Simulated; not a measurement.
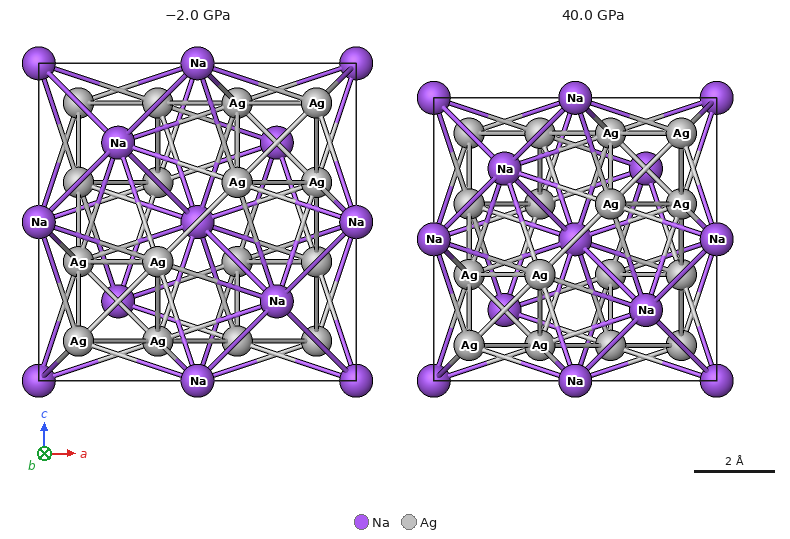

Crystalline NaAg2 (set up in Fd-3m), relaxed (cell and atoms) at several target pressures. The picture shows the first and the last member. Style: ball-and-stick. Shown: the conventional cell (4 times the calculation's cell), along the b axis. Lengths and directions refer to the drawn axes.

Computed with an electronic-structure code: DFT PBEsol, scalar-relativistic, plane waves, PAW. (plane-wave cutoff 420 eV; k-point mesh 8 × 8 × 8 at −2.0 to 20.0, 10 × 10 × 10 at 40.0 GPa; occupations gaussian; smearing width 0.1 eV; no spin polarisation; cell and atoms relaxed; force threshold 0.008 eV/Å)

| pressure (GPa) | volume (Å³/atom) | a (Å) |
| --- | --- | --- |
| −2.0 | 20.942 | 7.951 |
| 0.0 | 20.161 | 7.851 |
| 2.0 | 19.531 | 7.768 |
| 5.0 | ? | ? |
| 10.0 | 17.808 | 7.533 |
| 20.0 | 16.470 | 7.339 |
| 40.0 | 14.830 | 7.087 |

### One row is withheld. What does the calculation give there?

Murnaghan's form V = V₀(1 + B′P/B₀)^(−1/B′), with V₀ = 20.161 Å³ from the row at zero pressure, fits the other rows with B₀ = 59.2 GPa and B′ = 4.63 (largest miss 0.027 Å³). At 5.0 GPa it gives 20.161 × (1 + 4.63 × 5.0/59.2)^(−1/4.63) = 18.774 Å³ per atom. The calculation gives 18.772 Å³/atom (a = 7.666 Å). The estimate is 0.002 Å³/atom too high. From the first member to the last: Na–Na 3.443 → 3.069 Å, Ag–Na 3.296 → 2.938 Å, Ag–Ag 2.811 → 2.506 Å.

The whole series:

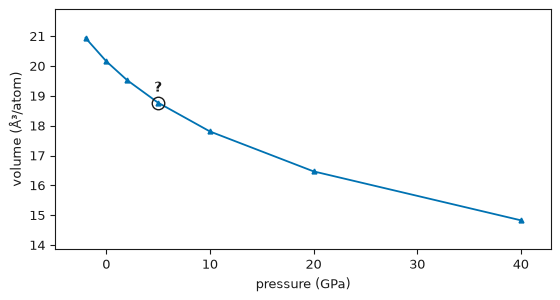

Each member starts from this one structure; whether another phase lies lower wasn't checked.

Time and hardware: 7 of the runs behind this (inputs of 6 atoms) needed 35 to 69 s of wall time each (median 42 s), on one thread of Arm Neoverse V1. Of these: PBEsol cell relaxation, 43 s. Launch command: `dft run input.yaml --threads 1 --pin off --max-ram 2560MiB --backend cpu --events-out ev --progress --plain --runs-dir out`. The hosts were shared, and the program was a development build.
